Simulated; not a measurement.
MnPtF6, space group R-3:H (No. 148), a = 5.090 Å, b = 5.090 Å, c = 14.230 Å, α = 90.00°, β = 90.00°, γ = 120.00°

```json
{"site": "F", "Wyckoff": "18f", "x": "0.2710", "y": "0.9520", "z": "0.0800"}
{"site": "Pt", "Wyckoff": "3a", "x": "0.0000", "y": "0.0000", "z": "0.0000"}
{"site": "Mn", "Wyckoff": "3b", "x": "0.3333", "y": "0.6667", "z": "0.1667"}
```

The structure is the input geometry of an electronic-structure calculation and need not be at equilibrium.

> Describe the coordination of Pt.

PtF6: an essentially ideal octahedron (coordination number 6, S = 0.08; next best trigonal prism, S = 16.0). Bonds: 6 × Pt–F 1.90 Å. The next neighbour, not counted, lies at 3.77 Å.

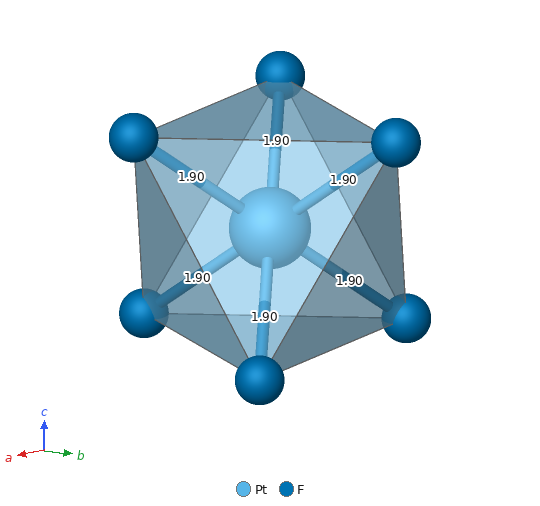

The polyhedron about Pt. Shape measures S are computed against regular polyhedra or, for capped shapes, the nearer of the equal-edge and equal-bond forms.

Run time: the run behind this (8 atoms in its input) needed 11 s of wall time on 2 threads (processor not recorded). The program was a development build.
